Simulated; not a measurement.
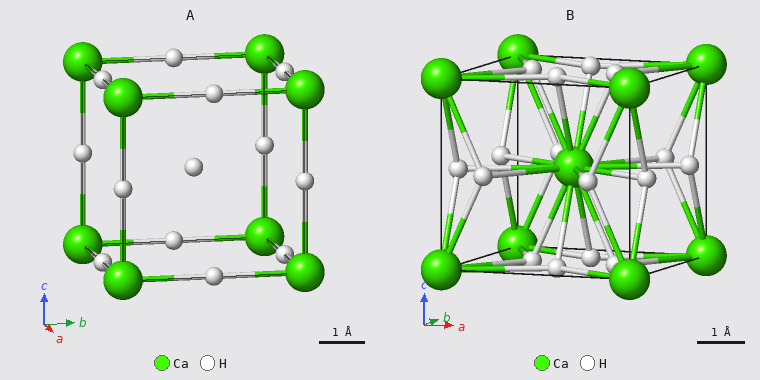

Two structures of CaH$_{4}$, each relaxed to rest (conventional cells in solid outline, small ones repeated, not to one scale). Method: DFT PBE, scalar-relativistic, plane waves, PAW, without spin polarisation.

Question: State the structure in each panel.

Answer: A: 5 atoms a cell on a primitive cubic lattice, Pm-3m. B: 10 atoms a cell on a body-centred tetragonal lattice, I4/mmm.

Question: A or B: which is lower in energy?

Answer: B is lower, by 808 meV/atom at this level of theory (energies at zero smearing). Volumes: A 14.5, B 7.9 Å³/atom.

One or both may be structure types tried for this composition rather than known phases.

Run times: of two timed runs behind this (PBE cell relaxation), the shorter took 2.5 s of wall time and the longer 15 s, on 1 to 2 threads of Arm Neoverse N1 or Arm Neoverse V2. Shared hosts; development build.
